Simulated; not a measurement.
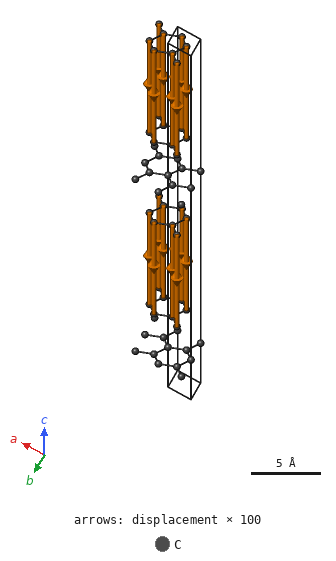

This is a relaxation of crystalline C (set up in P6_3mc). The starting structure is drawn; orange arrows show the displacements (the part carried along by the change of the cell is left out), 100 times their true length.

A ball-and-stick model of the cell of the calculation, repeated 2 × 2 × 1 with one cell outlined, seen from a free direction.

These are results of DFT r2SCAN, scalar-relativistic, plane waves, PAW, not measurements. Settings: plane-wave cutoff 500 eV; k-point mesh 18 × 18 × 2; occupations gaussian; smearing width 0.1 eV; no spin polarisation; cell and atoms relaxed; force threshold 0.005 eV/Å; at most 80 steps.

**What did the optimiser do to the structure, and how much energy did it gain?**

After 4 accepted moves (5 points after the start) the energy has fallen by 2.0 meV per cell of the calculation. Largest force component: 0.01 eV/Å at the start, 0.00026 eV/Å at the end. Pressure: −0.03 GPa at the start and 0.00 GPa at the end. At 1 point the geometry stayed and the basis and grid were re-selected for the new cell (energy shift of 0.1 meV per cell of the calculation at most each time). The largest moves relative to the cell, 0.049 Å, are those of C atoms. The drawn cell changes as follows: a = b unchanged at 2.456 Å, c 29.492 → 29.670 Å (+0.6 %); the volume changes by +0.6 %. Within 0.06 Å the space group is P6_3/mmc at the start and P6_3/mmc at the end; at a tighter tolerance small leftover displacements or strains of the cell lower it. Cost: 3.4 min on 2 threads of Intel(R) Xeon(R) Platinum 8488C (Sapphire Rapids), on a shared host, peak memory 0.95 GiB.

Limits of the set-up: layers or molecules are held without a dispersion correction, so any spacing between them is unreliable.
